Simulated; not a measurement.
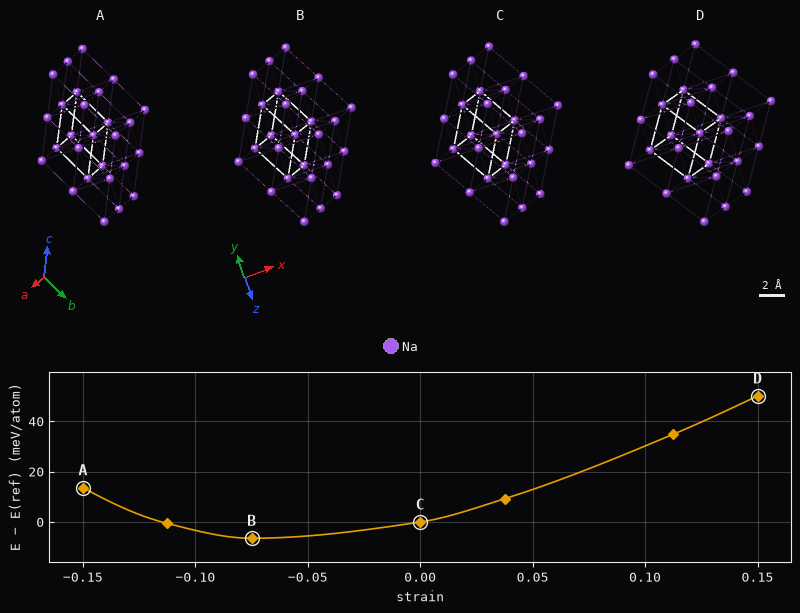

Energy scan for solid Na (I4/mmm), in which the cell is strained along x alone, with the atoms kept at their fractional coordinates. x, y and z are the Cartesian axes of the input. The lettered frames are marked on the plot. The picture is a ball-and-stick view of the cell of the calculation, repeated 2 × 2 × 2 with one cell outlined, seen slightly off an axis.

Level of theory: DFT LDA, scalar-relativistic, plane waves, PAW. (plane-wave cutoff 420 eV; k-point mesh 18 × 18 × 18; occupations gaussian; smearing width 0.15 eV; no spin polarisation). Energies (free energies at the smearing named) are counted from the cell as listed in its source, which wasn't relaxed.

Describe the profile.

Of the computed points the lowest is at the strain −0.075, −6.5 meV/atom. The unrelaxed reference is under a pressure of −0.9 GPa, which tilts the curve. The distortion takes the space group from I4/mmm to Immm. At the strain −0.15 the cell of the drawing goes a 3.753 → 3.619 Å, b 3.753 → 3.619 Å, c 3.753 → 3.619 Å, α 119.6° → 127.3°, β 119.6° → 117.1°, γ 90.7° → 86.4°.

Run times: 7 of the runs behind this (LDA single point) needed 7.8 to 11 s of wall time each (median 8.9 s), on one thread (processor not recorded). Launch command: `dft run input.yaml --threads 1 --pin off --max-ram 1228MiB --backend cpu --events-out ev --progress --plain --runs-dir out`. The program was a development build.
